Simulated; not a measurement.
# Calculations on NaHg2

**1. Relaxation**

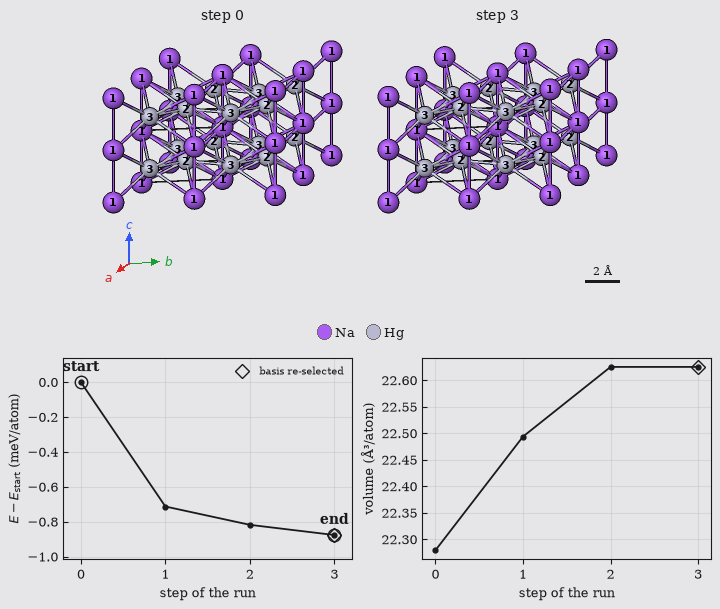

First and last geometry of a relaxation of solid NaHg2 (set up in P6/mmm), with the history of the run. A ball-and-stick model of the cell of the calculation, repeated 2 × 2 × 2 with one cell outlined, seen from a free direction.

Case: biaxial strain in the a-b plane of -3.0 %; c and atoms relaxed.

These are results of an electronic-structure code, DFT PBEsol, scalar-relativistic, plane waves, PAW, not measurements.

Input
```yaml
crystal:
  lattice:
    - [4.9006685499, 0.0, 0.0]
    - [-2.4503342749, 4.2441034597, 0.0]
    - [0.0, 0.0, 3.213557333]
  atoms:
    - { symbol: Na, position: [0.0, 0.0, 0.0] }
    - { symbol: Hg, position: [0.3333333333, 0.6666666667, 0.5] }
    - { symbol: Hg, position: [0.6666666667, 0.3333333333, 0.5] }
basis:
  ecutwfc: 420
kpoints:
  mp_grid: { grid: [12, 12, 16] }
hamiltonian:
  xc: pbesol
scf:
  occupations: { method: gaussian, width: 0.1 }
output:
  forces: true
  stress: true
  eigenvalues: true
relax:
  adjacent_minimum: "off"
  f_tol: 0.008
  max_steps: 40
  cell: { stress_tol: 0.015, fix: [a, b, gamma] }
```

Run as
```bash
dft run input.yaml --threads 1 --pin off --max-ram 2560MiB --backend cpu --events-out ev --progress --plain --runs-dir out
```

> Did the run converge, and what did it change?

It converged. Over 2 accepted moves (3 points after the start) the energy falls by 0.9 meV per atom. All forces vanish by symmetry, so only the cell relaxes. The pressure goes from 2.33 to 1.83 GPa. The SCF was repeated once at an unchanged geometry on a basis and grid sized afresh for the cell, which shifted the energy by 0.1 meV per atom at most. The atoms keep their places relative to the cell (all moves are under 0.005 Å). The volume changes by +1.6 %, with a = b unchanged at 4.901 Å, c 3.214 → 3.263 Å (+1.6 %). Among the contacts that change: Na1–Na1 3.214 → 3.263 Å, Na1–Hg2 3.254 → 3.266 Å. The space group stays P6/mmm (No. 191). The run took 59 s on 1 thread of Intel(R) Xeon(R) Platinum 8259CL CPU @ 2.50GHz (Skylake/Cascade Lake), on a shared host, peak memory 0.59 GiB.

| step | E − E(0), meV/atom | pressure, GPa | volume, Å³/atom | note |
| --- | --- | --- | --- | --- |
| 0 | 0.00 | 2.33 | 22.280 |  |
| 1 | -0.71 | 2.01 | 22.494 |  |
| 2 | -0.82 | 1.83 | 22.625 |  |
| 3 | -0.88 | 1.83 | 22.625 | same geometry, new basis |

**2. Relaxation**

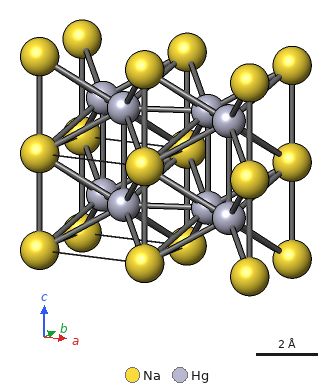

This is the input geometry for a relaxation of solid NaHg₂ (set up in P6/mmm). The picture is a ball-and-stick view of the cell of the calculation, repeated 2 × 1 × 2 with one cell outlined, seen slightly off an axis.

These are results of DFT PBEsol, scalar-relativistic, plane waves, PAW, not measurements.

Input
```yaml
crystal:
  lattice:
    - [5.0289992398, 0.0, 0.0]
    - [-2.5144996199, 4.3552410973, 0.0]
    - [0.0, 0.0, 3.2304]
  atoms:
    - { symbol: Na, position: [0.0, 0.0, 0.0] }
    - { symbol: Hg, position: [0.3333333333, 0.6666666667, 0.5] }
    - { symbol: Hg, position: [0.6666666667, 0.3333333333, 0.5] }
basis:
  ecutwfc: 420
kpoints:
  mp_grid: { grid: [12, 12, 14] }
hamiltonian:
  xc: pbesol
scf:
  occupations: { method: gaussian, width: 0.1 }
output:
  forces: true
  stress: true
  eigenvalues: true
relax:
  adjacent_minimum: "off"
  f_tol: 0.005
  max_steps: 80
  cell: { stress_tol: 0.05 }
```

Command:
```bash
dft run input.yaml --threads 1 --pin off --max-ram 2560MiB --backend cpu --events-out ev --progress --plain --runs-dir out
```

> Where does the relaxation end?

Over 4 accepted moves (5 points after the start) the energy falls by 1.8 meV per atom. All forces vanish by symmetry, so only the cell relaxes. The pressure goes from −0.22 to 0.00 GPa. The SCF was repeated once at an unchanged geometry on a basis and grid sized afresh for the cell, which shifted the energy by 0.1 meV per atom at most. No atom moves by more than 0.005 Å relative to the cell. Cell: a = b 5.029 → 5.052 Å (+0.5 %), c 3.230 → 3.157 Å (−2.3 %). Volume −1.4 %. Among the contacts that change: Na1–Na1 3.230 → 3.157 Å, Hg2–Hg2 3.230 → 3.157 Å, Hg2–Hg3 2.903 → 2.917 Å, Na1–Hg2 3.323 → 3.317 Å. The space group stays P6/mmm (No. 191).

Step by step:

```tsv
step	E − E(0), meV/atom	pressure, GPa	volume, Å³/atom	note
0	0.00	-0.22	23.585	
1	-1.26	-0.12	23.427	
2	-1.57	0.06	23.167	
3	-1.86	0.01	23.249	
4	-1.87	0.00	23.260	
5	-1.81	0.00	23.260	same geometry, new basis
```

After the run, drawn alike:

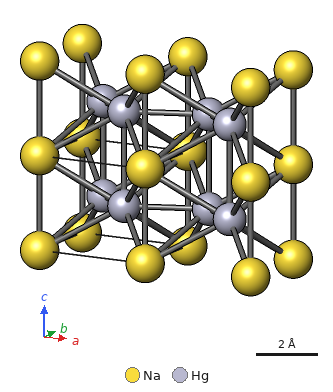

**3. A change**

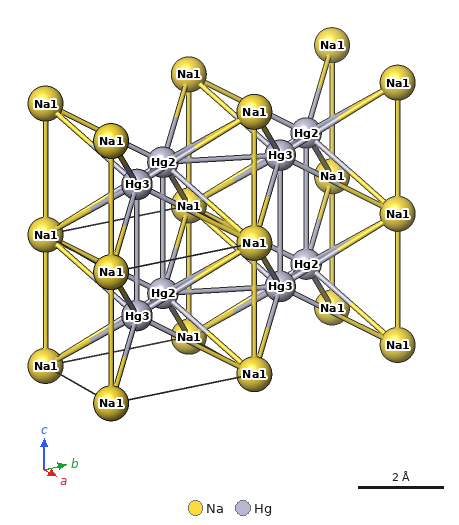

This is solid NaHg₂ (set up in P6/mmm). The picture is a ball-and-stick view of the cell of the calculation, repeated 1 × 2 × 2 with one cell outlined, seen slightly off an axis.

All numbers below come from DFT PBEsol, scalar-relativistic, plane waves, PAW. Set-up: plane-wave cutoff 420 eV; k-point mesh 12 × 12 × 16; occupations gaussian; smearing width 0.1 eV; no spin polarisation.

Change: Biaxial strain in the a–b plane, +4.5 %, is applied. The c axis and the atoms are relaxed.

### What is the effect?

Cell: a = b 5.052 → 5.280 Å (+4.5 %), c 3.157 → 3.094 Å (−2.0 %). Volume +7.0 %. The atoms keep their places relative to the cell (all moves are under 0.005 Å). Among the bonded contacts that change: Hg–Hg 2.917 → 3.048 Å, Hg–Na 3.317 → 3.418 Å, Na–Na 3.157 → 3.094 Å, Hg–Hg 3.157 → 3.094 Å. The space group stays P6/mmm (No. 191). The energy rises by 22.6 meV per atom. Pressure: 0.1 GPa before, −2.1 GPa after. The principal stresses (compression positive) are 0.0 GPa along c and −3.1 GPa across it.

The changed structure in the same view:

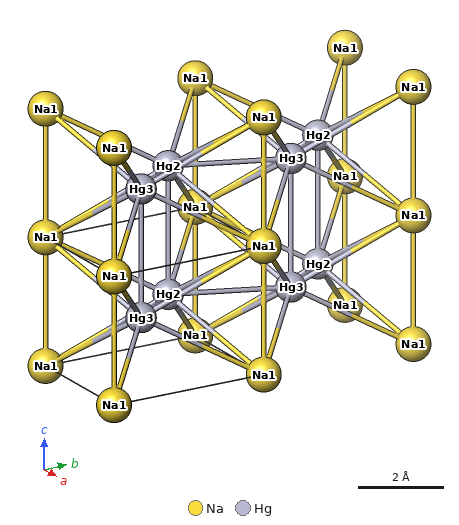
